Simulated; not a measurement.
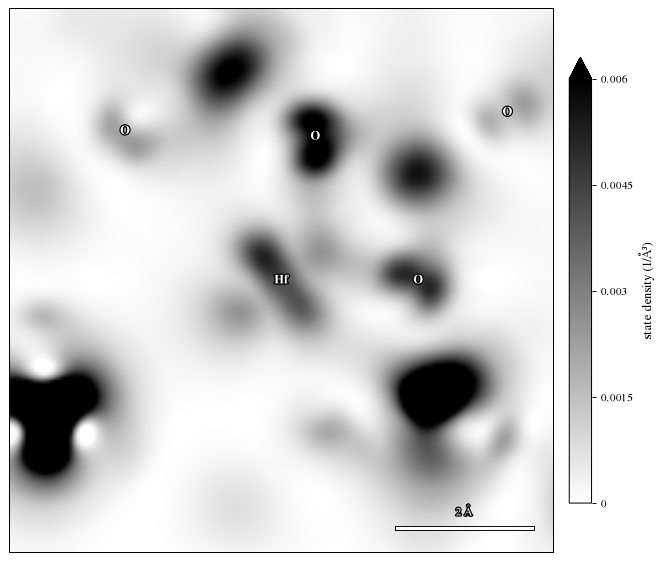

*Hf on a barium site in BaTiO3 (40-site supercell, relaxed). Density of the Kohn–Sham states between −0.25 and +0.25 eV from the Fermi level, scaled to one electron: a map on a plane through the defect site (centre) and two of its neighbours; periodic copies of the defect may show near the edges.*

Host space group P4mm; k mesh 2×2×2, Gaussian smearing of 0.05 eV; spin-polarised. The Hf atom has relaxed 0.8 Å away from where it was put; distances are from its end position. Periodic copies of the defect are only 8.0 Å apart, so its states may overlap. The defect started at one place with small seeded moments; other sites and spin states weren't tried.

These are results of DFT PBE, scalar-relativistic, plane waves, PAW, not measurements.

In a PAW calculation such maps are meaningful between the atoms, not at the nuclei.

### Is this a localised defect state, and where does it sit?

The summed density of these states is spread over much of the cell: about 10 % lies on the seven atoms within 2.3 Å of the site, out of 40. The largest shares are on two Ti atoms 3.3 Å from the site (20 % together), two Ti atoms 3.0 Å from the site (20 % together), two Ti atoms 3.8 Å from the site (15 % together) and two Ti atoms 4.1 Å from the site (10 % together). Shares are sums over atomic cells sized by the Bader volumes. Semilocal functionals often fail to trap an extra electron as a polaron in such oxides. Projected on a minimal set of atomic orbitals, a measure other than the cells, its character is Ti 3d (90 %). The window holds 4.0 one-electron states a cell. The perfect supercell's gap on this k mesh is 1.8 eV (semilocal functionals narrow gaps, and a coarse mesh can miss the band edges). The defect cell has no gap at its Fermi level, and these states belong to a host band.

Run times: 2.9 min (state densities), 5.8 s (perfect supercell) and 3.7 min (neutral defect), on 4 threads of Intel(R) Xeon(R) Platinum 8488C (Sapphire Rapids) (shared host).
